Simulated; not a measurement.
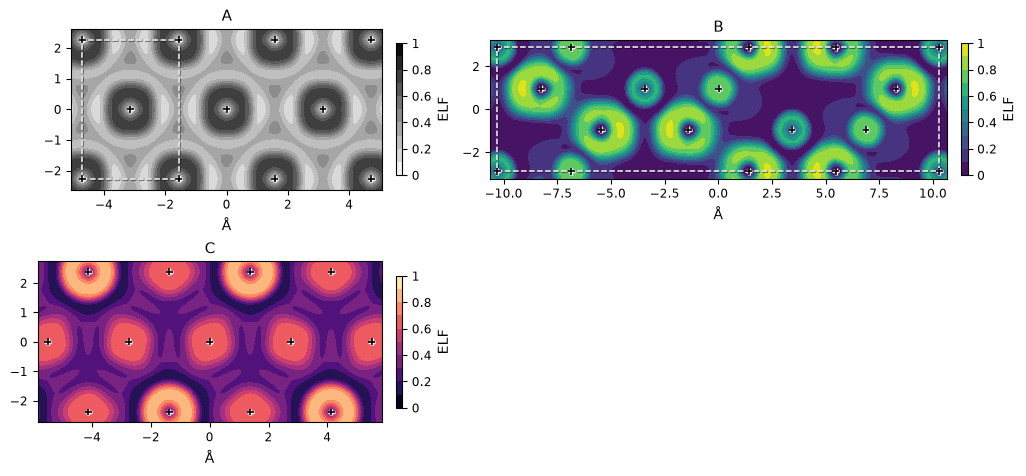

The ELF of 3 systems, each on a plane through atoms (crosses mark nuclei in the plane).

The calculation used DFT PBEsol, scalar-relativistic, plane waves, PAW.

System 1: YPt3, the (111) plane of the conventional cell. Space group Pm-3m; changed on purpose from its base cell (volume × 0.88); computed pressure about 35 GPa in this cell; computed without spin polarisation.

```cif
data_structure
_symmetry_space_group_name_H-M 'P 1'
_symmetry_Int_Tables_number 1
_cell_length_a 3.8924
_cell_length_b 3.8924
_cell_length_c 3.8924
_cell_angle_alpha 90.000
_cell_angle_beta 90.000
_cell_angle_gamma 90.000
_cell_volume 58.97
loop_
_atom_site_label
_atom_site_type_symbol
_atom_site_fract_x
_atom_site_fract_y
_atom_site_fract_z
_atom_site_occupancy
Y1 Y 0.00000 0.00000 0.00000 1
Pt1 Pt 0.00000 0.50000 0.50000 1
Pt2 Pt 0.50000 0.00000 0.50000 1
Pt3 Pt 0.50000 0.50000 0.00000 1
```

System 2: NaVS2, the (110) plane of the conventional cell. Space group R3m; computed without spin polarisation.

System 3: Mo, the (011) plane of the conventional cell. Space group I4/mmm; changed on purpose from its base cell (strain +0.0450 x Voigt [0, 1, 0, 0, 0, 0], atoms carried along); computed pressure about −14 GPa in this cell; computed without spin polarisation.

```
CELL_PARAMETERS angstrom
0.00000 0.00000 3.14200
3.14200 0.00000 0.00000
0.00000 3.28339 0.00000
ATOMIC_POSITIONS crystal
Mo 0.00000 0.00000 0.00000
Mo 0.50000 0.50000 0.50000
```

### Match each panel to its system.

Panel A is system 3, Mo: the plane holds Mo. Mo–Mo (2.76 Å): the ELF is about 0.30 at the midpoint. Panel B is system 2, NaVS2: the plane holds Na, V and S. V–S (2.38 Å): the ELF peaks at about 0.85 in the valence shell of S, 0.8 Å from its nucleus, and is about 0.45 at the midpoint. Panel C is system 1, YPt3: the plane holds Y and Pt. Y–Pt (2.75 Å): the ELF is about 0.20 at the midpoint (no shared electron pair shows on this line).

Wall time of the runs: PBEsol single point (2 runs), 8.1 to 9.4 s each; PBEsol cell relaxation (4 atoms), 2.4 min. They ran on one thread of Arm Neoverse V1 or Arm Neoverse V2. Launch command: `dft run input.yaml --threads 1 --pin off --max-ram 2560MiB --backend cpu --events-out ev --progress --plain --runs-dir out`. Each time covers all that its run computed. The hosts were shared, and the program was a development build.
